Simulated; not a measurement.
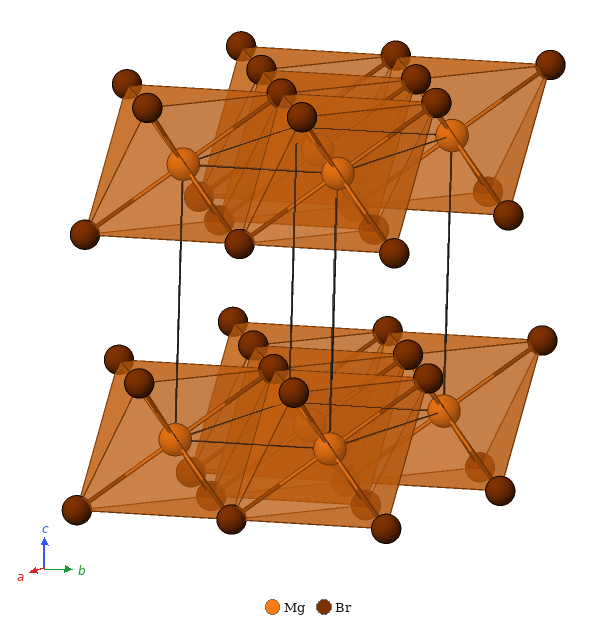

Polyhedral drawing of the structure, looking slightly off an axis. The lines enclose the conventional unit cell; boundary atoms appear with their images. Some neighbours outside the box are added.

Cell constants: a = 6.60 Å, b = 3.81 Å, c = 6.26 Å, α = 90.00°, β = 94.30°, γ = 90.00°.

The composition is MgBr2.

Question: Identify the Bravais lattice.

Answer: Base-centred monoclinic.

Question: Which atoms are bonded to Br?

Answer: Each Br has three Mg in a trigonal pyramidal arrangement at about 2.6 to 2.7 Å.

Question: To which atoms is each Mg bonded?

Answer: Six Br in an octahedral arrangement at about 2.6 to 2.7 Å.

Question: How far does the bonding extend?

Answer: The contacts within bonding distance build MgBr2 layers parallel to (001).

Question: How are the polyhedra built and linked?

Answer: The polyhedra are MgBr6 octahedra; they share edges.

The initial geometry was a structure as deposited in the Crystallography Open Database. The cell was then strained or its atoms displaced on purpose. It went into a calculation with the program.

The r2SCAN single point behind this (3 atoms in its input) needed 9 s of wall time on one thread of Arm Neoverse V2, with a peak memory of 0.53 GiB. The command was `dft run input.yaml --threads 1 --pin off --max-ram 2560MiB --backend cpu --events-out ev --progress --plain --runs-dir out`. The host was shared with other jobs. The program was a development build.
